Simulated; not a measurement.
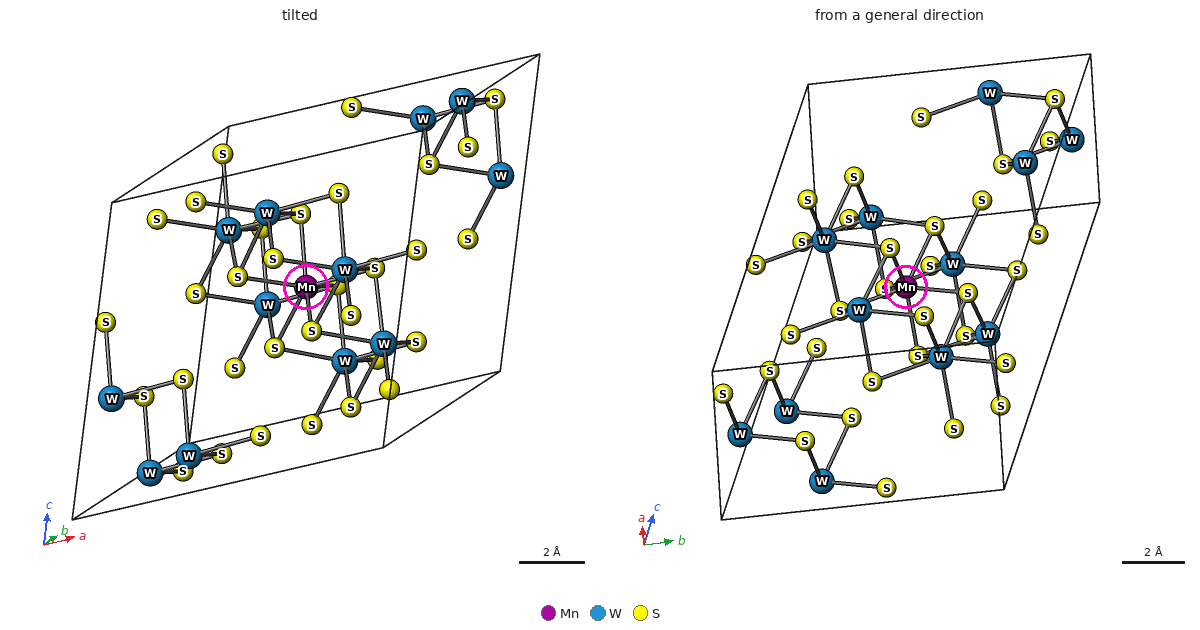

Ball-and-stick drawing of the structure, looking slightly off an axis and from a general direction. The parallelepiped is the supercell. The host is WS2, in a cell of 39 sites, and the cell carries a charge of +1. A ring marks the defect's site.

Question: Name the defect and give its surroundings.

Answer: Manganese on a tungsten site (a substitutional impurity). It is bonded to six S in a trigonal prismatic arrangement at about 2.3 Å. Some metal-metal contacts may not be counted.

Method used: DFT PBE, scalar-relativistic, plane waves, PAW. It ran with 420 eV cutoff, k-point mesh 2×2×2, Gaussian smearing of 0.01 eV, collinear spins.

Question: Is a magnetic moment found?

Answer: No net moment in this solution.

The atoms were relaxed in the host's cell with the program, DFT PBE, scalar-relativistic, plane waves, PAW.

The PBE relaxation behind this (39 atoms in its input) needed 4.1 min on 4 threads of Intel Xeon 6975P-C (Granite Rapids), with a peak memory of 3.9 GiB. The machine was shared with other jobs. The program was a development build.
